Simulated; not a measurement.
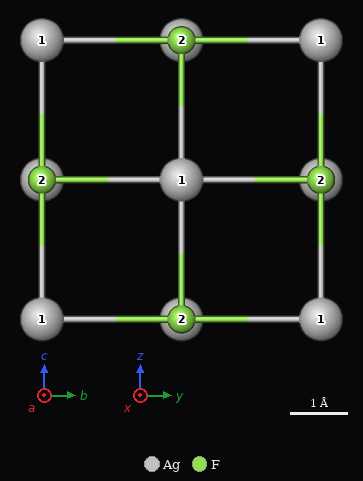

Energy scan for solid AgF (Fm-3m), in which the ratio of the cell's length along z to its lengths across, counted as 1 for the reference, is changed at fixed volume (a tetragonal or Bain path), with the atoms kept at their fractional coordinates. x, y and z are the Cartesian axes of the input. The picture shows the reference cell. The picture is a ball-and-stick view of the conventional cell (4 times the calculation's cell), seen along the a axis. Lengths and directions refer to the drawn axes.

Computed with an electronic-structure code, DFT PBE+D3(BJ), scalar-relativistic, plane waves, PAW. Set-up: plane-wave cutoff 420 eV; k-point mesh 18 × 18 × 18; occupations gaussian; smearing width 0.15 eV; no spin polarisation. Energies (free energies at the smearing named) are counted from the cell as listed in its source, which wasn't relaxed.

The input:
```yaml
crystal:
  lattice:
    - [0.0, 2.46, 2.46]
    - [2.46, 0.0, 2.46]
    - [2.46, 2.46, 0.0]
  atoms:
    - { symbol: Ag, position: [0.0, 0.0, 0.0] }
    - { symbol: F, position: [0.5, 0.5, 0.5] }
basis:
  ecutwfc: 420
kpoints:
  mp_grid: { grid: [18, 18, 18] }
hamiltonian:
  xc: pbe
  dispersion: d3bj
scf:
  occupations: { method: gaussian, width: 0.15 }
output:
  forces: true
  stress: true
  eigenvalues: true
```

### Predict the energy profile (the relative ratio: 0.707, 0.850, 1.000, 1.200, 1.414).

```tsv
axial ratio over its reference value	energy change (meV/atom)
0.707	298.1
0.850	36.6
1.000	0.0
1.200	50.2
1.414	243.0
```

The lowest computed point lies at the relative ratio 1.00 (0.0 meV/atom). At the ends of the scan the energy is 298.1 meV/atom (0.707) and 243.0 meV/atom (1.414). The unrelaxed reference is under a pressure of 1.7 GPa. The distortion takes the space group from Fm-3m to I4/mmm. At the relative ratio 1.414 the cell of the drawing goes a 4.920 → 4.383 Å, b 4.920 → 4.383 Å, c 4.920 → 6.198 Å.

Run times: 5 of the runs behind this (PBE+D3(BJ) single point; inputs of 2 atoms) took 6.9 to 19 s of wall time each (median 17 s), on one thread (processor not recorded). The program was a development build.
